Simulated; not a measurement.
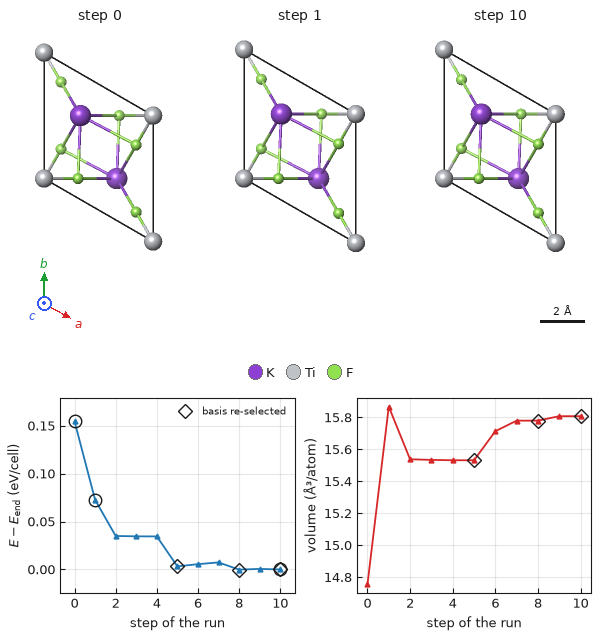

Frames of a relaxation of crystalline K₂TiF₆ (set up in P-3m1), marked on the history of the run. Style: ball-and-stick. Shown: the cell of the calculation, along the c axis.

The start goes back to a measured structure.

These are results of DFT, PAW plane waves, PBE+U, not measurements.

Input file:
```yaml
crystal:
  lattice:
    - [5.73453367, 0.0, 0.0]
    - [-2.86726684, 4.96624974, 0.0]
    - [0.0, 0.0, 4.66279558]
  atoms:
    - { symbol: K, position: [0.33333, 0.66667, 0.69254] }
    - { symbol: K, position: [0.66667, 0.33333, 0.30746] }
    - { symbol: Ti, position: [0.0, 0.0, 0.0] }
    - { symbol: F, position: [0.15549, 0.31099, 0.22237] }
    - { symbol: F, position: [0.68901, 0.8445, 0.22237] }
    - { symbol: F, position: [0.1555, 0.84451, 0.22237] }
    - { symbol: F, position: [0.31099, 0.15549, 0.77763] }
    - { symbol: F, position: [0.8445, 0.68901, 0.77763] }
    - { symbol: F, position: [0.84451, 0.1555, 0.77763] }
kpoints:
  mp_grid: { grid: [4, 4, 5], shift: [0, 0, 0] }
magnetization:
  spin_polarized: true
scf:
  occupations: { method: methfessel_paxton, width: 0.0685 }
  lower_state_search: "off"
hamiltonian:
  pseudopotentials: { kind: paw }
  xc: pbe
  hubbard:
    projectors: all-electron-ortho-atomic
    sites: [{ species: Ti, l: d, u_eff: 5.99 }]
basis:
  ecutwfc: 420
  fft_grid_basis: typed
relax:
  max_steps: 40
  cell: { p_target: 0.0 }
output:
  forces: true
  stress: true
  eigenvalues: true
  bader: true
  populations: true
  elf: true
  write_potential: true
  volumetric_format: npy
  dos:
    e_range: [-12, 8]
    de: 0.05
    projected: { site_lists: { F: [F], K: [K], Ti: [Ti] } }
checkpoint:
  read: saved_state
```

Launched with:
```bash
dft run input.yaml --threads 2 --pin off --max-ram 4096MiB --backend cpu --events-out ev --progress --plain --runs-dir out
```

What happens along the run?

Answer. The energy falls by 0.154 eV per cell of the calculation in 7 accepted moves (10 points after the start). Largest force component: 0.76 eV/Å at the start, 0.0011 eV/Å at the end. Pressure: 5.62 GPa at the start and 0.00 GPa at the end. At 3 points the geometry stayed and the basis and grid were re-selected for the new cell (energy shift of 31.3 meV per cell of the calculation at most each time). The atoms keep their places relative to the cell (all moves are under 0.005 Å). The volume changes by +7.1 %, with a = b 5.735 → 5.870 Å (+2.4 %), c 4.663 → 4.768 Å (+2.3 %). Near-neighbour distances that change, for instance: K1–F4 3.037 → 3.108 Å, K1–F7 2.897 → 2.966 Å, K1–F4 (another image) 2.815 → 2.878 Å, Ti3–F4 1.860 → 1.903 Å. The space group stays P-3m1 (No. 164). The run took 66 s on 2 threads of Arm Neoverse V1 (shared host), peak memory 0.55 GiB. Energy changes below include the shifts from bases selected anew. From step 0 to 1: K atoms move most (0.03 Å), volume +7.5 %, energy −81.9 meV per cell of the calculation. From step 1 to 10: K atoms move most (0.03 Å), volume −0.4 %, energy −72.6 meV per cell of the calculation.

```json
{"step": "0", "E − E(0), meV/atom": "0.00", "largest force component, eV/Å": "0.7605", "pressure, GPa": "5.62", "volume, Å³/atom": "14.755", "note": ""}
{"step": "1", "E − E(0), meV/atom": "-9.10", "largest force component, eV/Å": "0.3319", "pressure, GPa": "0.70", "volume, Å³/atom": "15.868", "note": ""}
{"step": "2", "E − E(0), meV/atom": "-13.28", "largest force component, eV/Å": "0.0252", "pressure, GPa": "0.06", "volume, Å³/atom": "15.538", "note": ""}
{"step": "3", "E − E(0), meV/atom": "-13.32", "largest force component, eV/Å": "0.0029", "pressure, GPa": "0.00", "volume, Å³/atom": "15.534", "note": ""}
{"step": "4", "E − E(0), meV/atom": "-13.34", "largest force component, eV/Å": "0.0016", "pressure, GPa": "-0.01", "volume, Å³/atom": "15.532", "note": ""}
{"step": "5", "E − E(0), meV/atom": "-16.81", "largest force component, eV/Å": "0.0014", "pressure, GPa": "0.45", "volume, Å³/atom": "15.532", "note": "same geometry, new basis"}
{"step": "6", "E − E(0), meV/atom": "-16.55", "largest force component, eV/Å": "0.0023", "pressure, GPa": "0.13", "volume, Å³/atom": "15.714", "note": ""}
{"step": "7", "E − E(0), meV/atom": "-16.35", "largest force component, eV/Å": "0.0019", "pressure, GPa": "0.00", "volume, Å³/atom": "15.780", "note": ""}
{"step": "8", "E − E(0), meV/atom": "-17.18", "largest force component, eV/Å": "0.0019", "pressure, GPa": "0.05", "volume, Å³/atom": "15.780", "note": "same geometry, new basis"}
{"step": "9", "E − E(0), meV/atom": "-17.10", "largest force component, eV/Å": "0.0011", "pressure, GPa": "0.00", "volume, Å³/atom": "15.808", "note": ""}
{"step": "10", "E − E(0), meV/atom": "-17.16", "largest force component, eV/Å": "0.0011", "pressure, GPa": "0.00", "volume, Å³/atom": "15.808", "note": "same geometry, new basis"}
```
